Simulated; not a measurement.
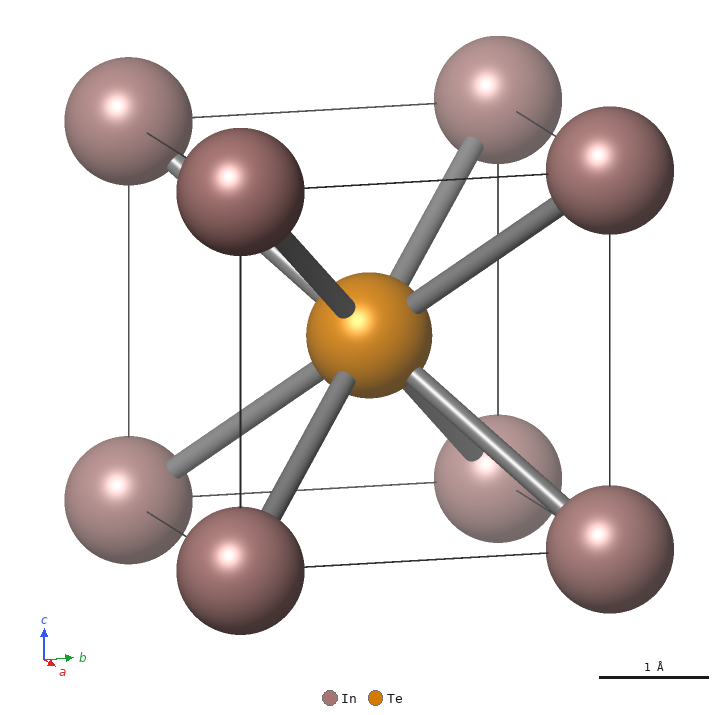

This ball-and-stick model is shown slightly off an axis. Thin lines show the conventional unit cell, with boundary atoms drawn in all their periodic places.

The cell is given by a = 3.54 Å, b = 3.54 Å, c = 3.54 Å, α = 90.00°, β = 90.00°, γ = 90.00°.

A stick is drawn for In–Te up to 3.64 Å (cut-off distances).

> What ratio of elements does the structure have?

InTe. The cell holds 1 In, 1 Te, counting shared atoms by their share.

> What space-group symmetry does the structure have?

Pm-3m (No. 221), with In on 1a and Te on 1b.

> Which prototype does it follow?

Caesium chloride (CsCl, B2) type.

> How many neighbours does Te have, and of what kind?

Each Te has eight In in a cubic arrangement at about 3.1 Å.

> In how many dimensions do the bonds extend?

The bonds build a three-dimensional framework.

The cell started as a structure as deposited in the Crystallography Open Database. The cell was then strained or its atoms displaced on purpose. The program was used for an electronic-structure calculation on it.

At this level of theory the cell isn't at rest (compressed, at 15 GPa), so its distances can differ from those at equilibrium, the more so the softer the solid.

Run time: the PBEsol single point behind this (2 atoms in its input) took 2.3 s of wall time on one thread (processor not recorded). Launch command: `dft run input.yaml --threads 1 --pin off --max-ram 1331MiB --backend cpu --events-out ev --progress --plain --runs-dir out`. The program was a development build.
